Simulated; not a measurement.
**Nudged elastic band, with input and output: AgSn4O8 (charge +1) (part 2 of 2)**

The same run, continued: AgSn4O8 (defect cell, 13 atoms in the cell, total charge +1); DFT PBE, scalar-relativistic, plane waves, PAW, no spin polarisation; cutoff 420 eV, 3×3×3 k-mesh, Gaussian smearing of 0.02 eV. The structure derives from a Materials Project entry. It belongs to a series of runs on one base structure; here: climbing-image band for the jump of Ag by 1.58 A.

Geometry of the input (Å; fractional positions):
```
-4.8265  0.0000  3.2382
4.8265  0.0000  3.2382
0.0000  4.8284  -3.2382
Sn 0.2333  0.7805  0.5220
Sn 0.7575  0.2124  0.4780
Sn 0.0355  0.0150  0.0448
Sn 0.4692  0.4917  -0.0448
O  0.0456  0.3328  0.3394
O  0.4321  0.7925  0.2581
O  0.9163  0.7582  0.2150
O  0.4559  0.2143  0.1399
O  0.5733  0.8170  0.8600
O  0.0422  0.2024  0.7850
O  1.0333  0.6751  0.7419
O  0.4924  0.2072  0.6607
Ag 0.6214  0.6225  0.4999
```

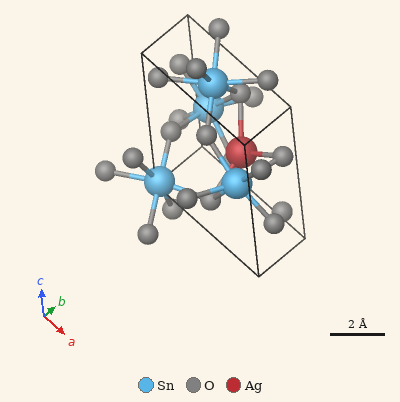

*The input geometry (ball-and-stick view of the cell of the calculation, seen slightly off an axis; bonded neighbours outside the cell are drawn too). An atom can appear more than once, as a periodic image.*

```
SCF converged after 7 iterations
Free energy (F): -36234.861835 eV
Harris-Foulkes:  -36234.861835 eV  (|F-HF|=1.58e-8)
Internal energy: -36234.861835 eV  (E = F + TS)
E sigma→0 (E₀):  -36234.861835 eV
Entropy (-TS):   -0.000000 eV (-0.000 meV/atom)
Fermi energy:    12.654298 eV
--- Per-component energies (eV) ---
  E_band       = -377.281269
  E_kinetic    = 2683.160481
  E_local      = -7976.873520  (includes V_loc(G=0)·N_el)
  E_nonlocal   = 349.006296
  E_hartree    = 4054.514171
  E_xc         = -2287.082016
  E_vxc        = -1352.966187  (∫ρ·V_xc dr)
  E_paw        = -21757.228854  (= ΣΔE_a)
  E_vpaw       = -2188.664135  (= ΣTr[D̂ρ^β])
  E_aug_tail   = 0.019598  (compensation charges beyond the density's cutoff)
  E_ewald      = -11300.377992
  E_smearing   = -0.000000  (= −TS)
  E_closure    = -0.000000  (closes the sum)
  E_deformation_potential = 19.475836  (in the stress; not in F)
  Σ components = -36234.861835   (vs F -36234.861835, Δ=0.00e0)
--- Forces (eV/Å), atoms counted from 1 ---
  atom   1  Sn    -0.00630056     0.01736915     0.00000025
  atom   2  Sn     0.00594794    -0.01792458    -0.00000034
  atom   3  Sn     0.00009875     0.00012848    -0.00054455
  atom   4  Sn     0.00009870     0.00012834     0.00054453
  atom   5  O      0.01393766     0.00312918     0.00702540
  atom   6  O      0.01393778     0.00312911    -0.00702531
  atom   7  O      0.00190475    -0.01459296     0.00000006
  atom   8  O     -0.00581175     0.00950753    -0.00000002
  atom   9  O      0.00608299    -0.01001228    -0.00000002
  atom  10  O     -0.00242224     0.01507441     0.00000003
  atom  11  O     -0.01387463    -0.00310541    -0.00678503
  atom  12  O     -0.01387455    -0.00310560     0.00678496
  atom  13  Ag     0.00027477     0.00027547     0.00000014
  max |Σ_I F_I| component: 8.49e-7 eV/Å
--- Band table (eV; the first three rows and the last of 14) ---
  k-point 0: bands = ["-78.1821", "-41.8172", "-41.7713", "-41.6614", "-9.8333", "-9.6261", "-9.4122", "-9.1733", "-9.1643", "-9.1362", "-8.9440", "-8.9278", "-8.8664", "-8.8464", "-8.8420", "-8.8404", "-8.8144", "-8.7995", "-8.7364", "-8.7325", "-8.7299", "-8.6926", "-8.6861", "-8.6609", "-7.6237", "-6.0302", "-5.9092", "-5.7574", "-5.6518", "-4.9397", "-4.6872", "-4.4501", "3.0699", "3.2818", "3.2932", "5.8010", "6.1965", "7.1102", "7.1347", "7.1449", "7.2592", "7.9205", "8.0147", "8.0699", "8.5637", "8.6761", "8.7508", "8.9235", "8.9719", "9.1724", "9.3503", "9.7879", "9.9453", "10.0602", "10.1257", "10.2028", "10.2096", "10.3157", "10.4128", "11.5252", "11.7738", "12.7182", "15.1439", "15.5941", "16.6227", "16.6280", "16.7838", "18.1087", "18.2267", "19.9869", "20.5204", "21.4264", "21.4292", "21.5826"]
  k-point 1: bands = ["-78.1821", "-41.8173", "-41.7713", "-41.6614", "-9.7902", "-9.6218", "-9.5601", "-9.2995", "-8.9880", "-8.9609", "-8.9554", "-8.9357", "-8.8865", "-8.8646", "-8.8415", "-8.8204", "-8.7998", "-8.7879", "-8.7416", "-8.7363", "-8.7211", "-8.6930", "-8.6827", "-8.6725", "-7.2924", "-6.4881", "-6.3094", "-6.0465", "-5.3751", "-4.6708", "-4.5890", "-4.4869", "3.7006", "3.8451", "3.9773", "5.5531", "5.8384", "5.9991", "6.5841", "6.9413", "7.0021", "7.5183", "7.8730", "8.1484", "8.2829", "8.4648", "8.6896", "9.0718", "9.3467", "9.4803", "9.5251", "9.6241", "9.7607", "9.8739", "9.8831", "10.1752", "10.1762", "10.2787", "10.5393", "11.7326", "12.2205", "13.6628", "15.6128", "15.9044", "16.2414", "16.9545", "17.5189", "18.1997", "18.7806", "20.4412", "20.7457", "20.9636", "21.3677", "21.6756"]
  k-point 2: bands = ["-78.1821", "-41.8172", "-41.7713", "-41.6614", "-9.6757", "-9.5020", "-9.4769", "-9.2961", "-9.1709", "-9.1053", "-9.0218", "-8.9911", "-8.8902", "-8.8475", "-8.8394", "-8.8374", "-8.8086", "-8.7935", "-8.7656", "-8.7335", "-8.7234", "-8.7076", "-8.6980", "-8.6775", "-7.2918", "-6.3505", "-5.8959", "-5.6487", "-5.6261", "-5.1396", "-4.7019", "-4.5081", "3.3947", "3.8518", "4.1388", "5.9947", "6.3839", "6.6920", "6.7165", "7.0298", "7.2155", "7.3880", "7.7050", "7.7878", "8.0260", "8.1889", "8.2810", "8.7030", "9.1613", "9.2129", "9.4756", "9.5800", "9.7759", "9.9737", "10.0402", "10.1134", "10.1916", "10.2939", "10.3403", "11.7111", "12.4476", "13.8128", "15.3963", "15.9242", "16.4636", "17.2524", "17.6034", "18.3752", "19.1541", "19.8013", "20.3089", "20.6091", "21.2244", "21.9358"]
  k-point 13: bands = ["-78.1821", "-41.8172", "-41.7713", "-41.6614", "-9.7343", "-9.5592", "-9.5570", "-9.3880", "-9.1558", "-8.9702", "-8.9564", "-8.9322", "-8.8803", "-8.8514", "-8.8408", "-8.8200", "-8.8170", "-8.7864", "-8.7417", "-8.7345", "-8.7253", "-8.6967", "-8.6866", "-8.6617", "-6.8814", "-6.2625", "-6.0781", "-6.0658", "-5.9066", "-4.9736", "-4.6898", "-4.5028", "3.6530", "4.2533", "4.5907", "5.5754", "6.3016", "6.3980", "6.5052", "6.8644", "7.1187", "7.5155", "7.6161", "7.7162", "8.1234", "8.6090", "8.7281", "8.8632", "8.9330", "9.1822", "9.1962", "9.2947", "9.5218", "9.8452", "9.8714", "10.0564", "10.1662", "10.3198", "10.4338", "11.6526", "12.1421", "14.5828", "15.2367", "15.9803", "16.6034", "16.8991", "18.3839", "18.4168", "18.9137", "20.1801", "20.8849", "21.0393", "21.4787", "21.8931"]
this run last wrote the band of iteration 4 to [file]
--- NEB band (7 images, 4 band iterations, 192 SCF iterations) ---
  forward barrier  = 0.177155 eV
  backward barrier = 0.177155 eV
  lagrangian_above_aufbau_ev (what the smearing adds, to first order; not taken off the barriers): saddle image -0.000000 eV, end points -0.000000 and -0.000000 eV
  climbing image's point = of an order that was not read
  energies are F+E_penalty+E_count in eV, relative to image 0
  image     s (Å)  Δ vs image 0  max|band force component| (eV/Å)
      0    0.0000      0.000000                                 —
      1    0.3475      0.044878                          3.843e-2
      2    0.6950      0.131653                          2.586e-2
  *   3    1.0425      0.177155                          1.792e-2
      4    1.3899      0.131653                          2.586e-2
      5    1.7374      0.044878                          3.843e-2
      6    2.0849      0.000000                                 —
  climbing-image geometry (image 3):
  cell:  # Å, volume = 150.9258 Å³
    - [-4.8265176369, 0.0, 3.238166658]
    - [4.8265176369, 0.0, 3.238166658]
    - [0.0, 4.8283676022, -3.238166658]
  atoms:
    - { symbol: Sn, position: [0.23133773359652715, 0.7930866193484989, 0.5244243606611977] }
    - { symbol: Sn, position: [0.7676200636244018, 0.2079567988862475, 0.4755768645672458] }
    - { symbol: Sn, position: [-0.0005190706659858711, 0.0005206104197971469, -3.2012427996790005e-6] }
    - { symbol: Sn, position: [0.49947617897964103, 0.5005158659912151, -3.2130262348657118e-6] }
    - { symbol: O, position: [0.0008853557158439336, 0.3298394141071079, 0.2899248420231187] }
    - { symbol: O, position: [0.46008541754713816, 0.7890394850015121, 0.2899248331214937] }
    - { symbol: O, position: [0.9347988954400501, 0.7910821121616156, 0.22588101621900508] }
    - { symbol: O, position: [0.4408714422748906, 0.19314253074415436, 0.1340139701271259] }
    - { symbol: O, position: [0.5580898006011502, 0.8078824091634167, 0.8659722072716759] }
    - { symbol: O, position: [0.06415430271393163, 0.20995784448914545, 0.7741121541197618] }
    - { symbol: O, position: [0.9980709469380237, 0.6711984432123238, 0.7100733701122424] }
    - { symbol: O, position: [0.5388749152284404, 0.21200241796280878, 0.710073358929373] }
    - { symbol: Ag, position: [0.4994753373059478, 0.5005110881121575, 0.499986395916795] }
```

The last band as extended XYZ (Å, eV, eV/Å)
```
13
Lattice="-4.8265 0.0000 3.2382 4.8265 0.0000 3.2382 0.0000 4.8284 -3.2382" Properties=species:S:1:pos:R:3:forces:R:3 image=0 energy=-36235.03899
Sn    2.6410    2.5204    1.5927   -0.0048   0.0018  -0.0006
Sn   -2.6310    2.3082    1.5928    0.0080  -0.0019  -0.0027
Sn   -0.0985    0.2163    0.0185   -0.0040  -0.0056   0.0001
Sn    0.1085   -0.2161    3.2567    0.0030   0.0039  -0.0024
O     1.3863    1.6387    0.1261   -0.0031  -0.0007   0.0009
O     1.7393    1.2460    3.1299    0.0025  -0.0006   0.0002
O    -0.7632    1.0380    4.7261   -0.0033  -0.0010  -0.0024
O    -1.1662    0.6757    1.7172    0.0031   0.0001  -0.0011
O     1.1758    4.1525    1.7172   -0.0016   0.0015   0.0000
O     0.7731    3.7903   -1.7502    0.0033   0.0023  -0.0030
O    -1.7287    3.5821    3.1299   -0.0032   0.0006  -0.0011
O    -1.3764    3.1899    0.1262    0.0022  -0.0011  -0.0001
Ag    0.0053    2.4139    2.4090   -0.0022   0.0008   0.0122
13
Lattice="-4.8265 0.0000 3.2382 4.8265 0.0000 3.2382 0.0000 4.8284 -3.2382" Properties=species:S:1:pos:R:3:forces:R:3 image=1 energy=-36234.99411
Sn    2.6822    2.5302    1.5958   -0.0395   0.0227  -0.0153
Sn   -2.6722    2.2982    1.5958    0.0394  -0.0230  -0.0156
Sn   -0.0610    0.1488    0.0164   -0.0394   0.0304  -0.0226
Sn    0.0711   -0.1488    3.2545    0.0394  -0.0302  -0.0213
O     1.4554    1.5576    0.1385   -0.0432   0.0483  -0.0342
O     1.6928    1.2865    3.1172    0.0478  -0.0291  -0.0250
O    -0.7212    1.0712    4.7654   -0.0042  -0.0276  -0.0038
O    -1.1853    0.6562    1.6823   -0.0021  -0.0007   0.0154
O     1.1953    4.1721    1.6823    0.0023   0.0003   0.0154
O     0.7313    3.7571   -1.7110    0.0038   0.0279  -0.0039
O    -1.6827    3.5419    3.1171   -0.0479   0.0290  -0.0247
O    -1.4453    3.2708    0.1385    0.0433  -0.0483  -0.0342
Ag    0.0050    2.4141    2.1513    0.0002   0.0002   0.1699
13
Lattice="-4.8265 0.0000 3.2382 4.8265 0.0000 3.2382 0.0000 4.8284 -3.2382" Properties=species:S:1:pos:R:3:forces:R:3 image=2 energy=-36234.90734
Sn    2.7033    2.5317    1.6034   -0.0167   0.0190  -0.0245
Sn   -2.6933    2.2966    1.6035    0.0164  -0.0195  -0.0248
Sn   -0.0258    0.0756    0.0111   -0.0277   0.0460  -0.0115
Sn    0.0358   -0.0756    3.2493    0.0279  -0.0457  -0.0103
O     1.5260    1.4745    0.1349   -0.0322   0.0514  -0.0172
O     1.6410    1.3378    3.1098    0.0511  -0.0386  -0.0272
O    -0.7010    1.0855    4.8126   -0.0026  -0.0191  -0.0169
O    -1.1938    0.6483    1.6508   -0.0063   0.0065   0.0085
O     1.2038    4.1800    1.6508    0.0065  -0.0070   0.0085
O     0.7111    3.7428   -1.6638    0.0021   0.0196  -0.0169
O    -1.6309    3.4906    3.1097   -0.0512   0.0386  -0.0270
O    -1.5160    3.3538    0.1349    0.0324  -0.0513  -0.0173
Ag    0.0050    2.4141    1.8892    0.0003   0.0002   0.1766
13
Lattice="-4.8265 0.0000 3.2382 4.8265 0.0000 3.2382 0.0000 4.8284 -3.2382" Properties=species:S:1:pos:R:3:forces:R:3 image=3 energy=-36234.86184
Sn    2.7113    2.5321    1.6191   -0.0063   0.0174   0.0000
Sn   -2.7012    2.2963    1.6191    0.0059  -0.0179   0.0000
Sn    0.0050    0.0000    0.0000    0.0001   0.0001  -0.0005
Sn    0.0050    0.0000    3.2382    0.0001   0.0001   0.0005
O     1.5877    1.3999    0.1321    0.0139   0.0031   0.0070
O     1.5877    1.3999    3.1061    0.0139   0.0031  -0.0070
O    -0.6937    1.0906    4.8572    0.0019  -0.0146   0.0000
O    -1.1957    0.6471    1.6191   -0.0058   0.0095   0.0000
O     1.2056    4.1812    1.6191    0.0061  -0.0100   0.0000
O     0.7037    3.7377   -1.6191   -0.0024   0.0151   0.0000
O    -1.5777    3.4285    3.1060   -0.0139  -0.0031  -0.0068
O    -1.5777    3.4285    0.1321   -0.0139  -0.0031   0.0068
Ag    0.0050    2.4141    1.6191    0.0003   0.0003   0.0000
13
Lattice="-4.8265 0.0000 3.2382 4.8265 0.0000 3.2382 0.0000 4.8284 -3.2382" Properties=species:S:1:pos:R:3:forces:R:3 image=4 energy=-36234.90734
Sn    2.7033    2.5317    1.6347   -0.0167   0.0190   0.0245
Sn   -2.6933    2.2966    1.6347    0.0164  -0.0195   0.0248
Sn    0.0358   -0.0756   -0.0111    0.0279  -0.0457   0.0103
Sn   -0.0258    0.0756    3.2270   -0.0277   0.0460   0.0115
O     1.6410    1.3378    0.1284    0.0511  -0.0386   0.0272
O     1.5260    1.4745    3.1033   -0.0322   0.0514   0.0172
O    -0.7010    1.0855    4.9019   -0.0026  -0.0191   0.0169
O    -1.1938    0.6483    1.5874   -0.0063   0.0065  -0.0085
O     1.2038    4.1800    1.5874    0.0065  -0.0070  -0.0085
O     0.7111    3.7428   -1.5744    0.0021   0.0196   0.0169
O    -1.5160    3.3538    3.1033    0.0324  -0.0513   0.0173
O    -1.6309    3.4906    0.1284   -0.0512   0.0386   0.0270
Ag    0.0050    2.4141    1.3490    0.0003   0.0002  -0.1766
13
Lattice="-4.8265 0.0000 3.2382 4.8265 0.0000 3.2382 0.0000 4.8284 -3.2382" Properties=species:S:1:pos:R:3:forces:R:3 image=5 energy=-36234.99411
Sn    2.6822    2.5302    1.6424   -0.0395   0.0227   0.0153
Sn   -2.6722    2.2982    1.6424    0.0394  -0.0230   0.0156
Sn    0.0711   -0.1488   -0.0164    0.0394  -0.0302   0.0213
Sn   -0.0610    0.1488    3.2218   -0.0394   0.0304   0.0226
O     1.6928    1.2865    0.1210    0.0478  -0.0291   0.0250
O     1.4554    1.5576    3.0996   -0.0432   0.0483   0.0342
O    -0.7212    1.0712    4.9491   -0.0042  -0.0276   0.0038
O    -1.1853    0.6562    1.5559   -0.0021  -0.0007  -0.0154
O     1.1953    4.1721    1.5559    0.0023   0.0003  -0.0154
O     0.7313    3.7571   -1.5272    0.0038   0.0279   0.0039
O    -1.4453    3.2708    3.0996    0.0433  -0.0483   0.0342
O    -1.6827    3.5419    0.1210   -0.0479   0.0290   0.0247
Ag    0.0050    2.4141    1.0869    0.0002   0.0002  -0.1699
13
Lattice="-4.8265 0.0000 3.2382 4.8265 0.0000 3.2382 0.0000 4.8284 -3.2382" Properties=species:S:1:pos:R:3:forces:R:3 image=6 energy=-36235.03899
Sn    2.6410    2.5204    1.6455   -0.0048   0.0018   0.0006
Sn   -2.6310    2.3082    1.6454    0.0080  -0.0019   0.0027
Sn    0.1085   -0.2161   -0.0186    0.0030   0.0039   0.0024
Sn   -0.0985    0.2163    3.2197   -0.0040  -0.0056  -0.0001
O     1.7393    1.2460    0.1083    0.0025  -0.0006  -0.0002
O     1.3863    1.6387    3.1121   -0.0031  -0.0007  -0.0009
O    -0.7632    1.0380    4.9884   -0.0033  -0.0010   0.0024
O    -1.1662    0.6757    1.5210    0.0031   0.0001   0.0011
O     1.1758    4.1525    1.5210   -0.0016   0.0015   0.0000
O     0.7731    3.7903   -1.4880    0.0033   0.0023   0.0030
O    -1.3764    3.1899    3.1120    0.0023  -0.0011   0.0001
O    -1.7287    3.5821    0.1083   -0.0032   0.0006   0.0011
Ag    0.0053    2.4139    0.8291   -0.0022   0.0008  -0.0122
```

Results in brief

- outcome: converged
- barrier, forward: 0.177 eV
- barrier, backward: 0.177 eV
- electrons treated: 122
- hardware: 4 threads of Intel Xeon (Sapphire Rapids), 32 GiB of memory available, shared host
- wall time: 93 s (CPU time 4.2 min)
- peak memory: 1.3 GiB

Notes

The cell is charged and computed with a neutralising background, so its energy and pressure depend on the cell and aren't those of a real crystal. The order of the saddle point was not checked.
